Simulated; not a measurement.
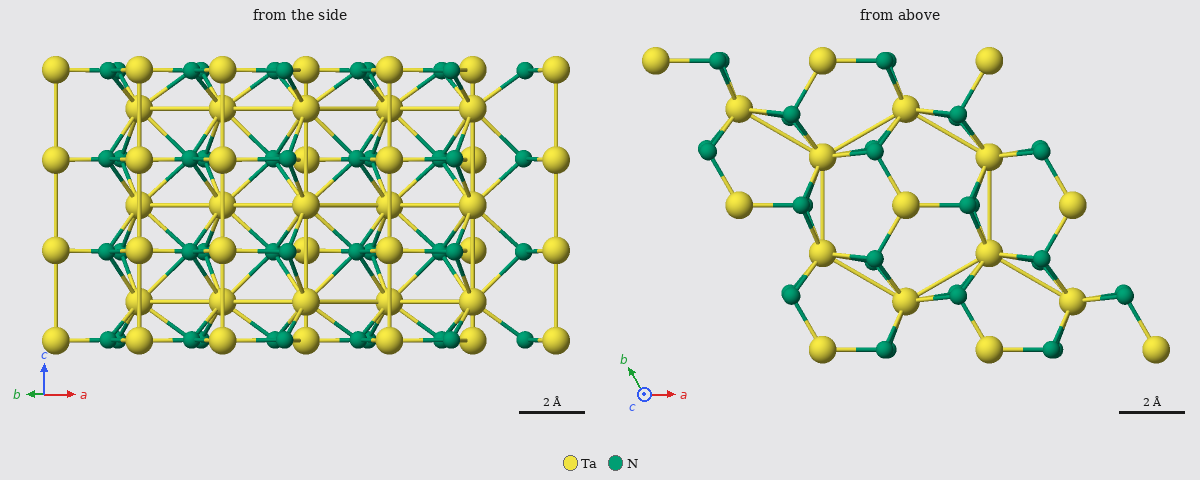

A ball-and-stick picture of a periodic slab, seen from the side and from above. The surface normal points up in side views; the vacuum is left out. 2×2 cells are drawn in the plane, with atoms at the edges repeated.

The cell holds 10 Ta, 12 N. The slab was cut from bulk TaN (P-62m).

With which atoms do the two faces end?

Answer. The top face ends in N and Ta, the bottom face in N and Ta. The two faces are alike.

What is the thickness of the slab?

Answer. About 8 Å from the lowest to the highest atom.

How are the atomic planes stacked?

Answer. Seven planes: TaN3 / Ta / TaN3 / Ta / TaN3 / Ta / TaN3.

What facet is shown?

Answer. (0 0 1).

Origin of the cell: a structure as deposited in the Crystallography Open Database, from which, or from its relaxed cell, a slab was cut. The atoms were relaxed in a fixed cell with DFT r2SCAN, scalar-relativistic, plane waves, PAW.

The r2SCAN relaxation behind this (22 atoms in its input) took 2.8 min on 2 threads of AMD EPYC 9R45 (Zen 5), with a peak memory of 2.4 GiB. The host was shared, and the program was a development build.
